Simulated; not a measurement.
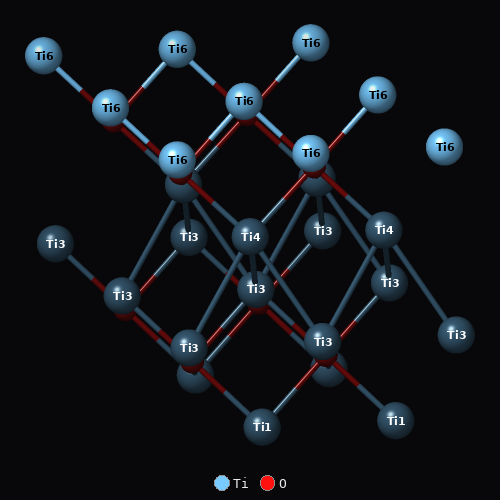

The system is N on a Ti₂O(001) slab cut from the P-3m1 phase (6 atoms of substrate and one adsorbate in a 1 × 1 cell); the picture shows it without the atoms that are moved over the map. 
- One N atom a 1 × 1 cell is placed over a mesh of places on the rigid (0 0 1) surface, and only its height is relaxed.
- Places are given modulo a cell vector. The map is drawn in real space over the plane of the surface.
- The grid has 4 × 4 points.
- Energies are in eV, from the lowest grid point.
- This mesh misses the points at thirds of the hexagonal cell. With one adsorbate in each 1 × 1 cell, its nearest image is 3.0 Å away, so neighbouring adsorbates interact.
- Theory: DFT PBE, scalar-relativistic, plane waves, PAW.

Range: place along a₁ from 0.00 to 0.75; place along a₂ from 0.00 to 0.75.

Question: What will the energy surface look like?

Answer: The lowest grid point is at (2/4, 1/4) of the cell vectors [nearest 1 Ti at 1.65 Å]. The highest grid point, the top site over a surface Ti atom, (0/4, 0/4) of the cell vectors, lies 3.17 eV above the lowest. At the lowest point the adsorbate has 1 Ti at 1.65 Å as nearest neighbours, at the highest 1 Ti at 1.69 Å. Its relaxed height above the top atom is 1.03 Å at the lowest and 1.69 Å at the highest point.

| place along a₂ ↓, place along a₁ → | 0/4 | 1/4 | 2/4 | 3/4 |
| --- | --- | --- | --- | --- |
| 3/4 | 1.95 | 0.42 | 0.42 | 1.95 |
| 2/4 | 0.16 | 0.42 | 0.16 | 0.00 |
| 1/4 | 1.95 | 1.95 | 0.00 | 0.00 |
| 0/4 | 3.17 | 1.95 | 0.16 | 1.95 |

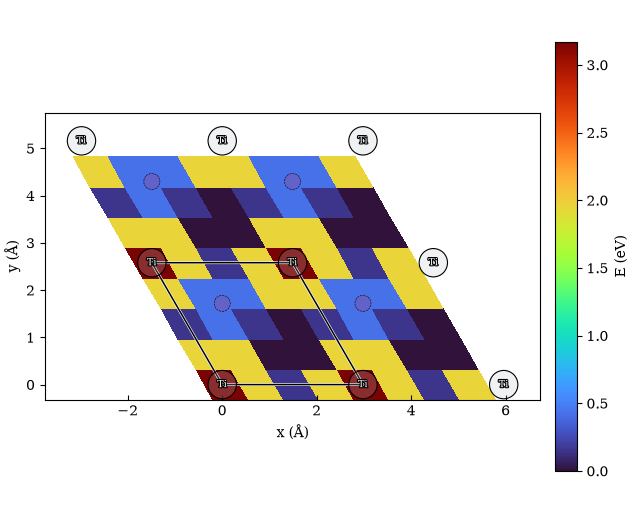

In the figure: one coloured cell a grid point, labelled circles for the atoms of the top layer and small ones for the second layer, the outline of one cell of the 2 × 2 shown.
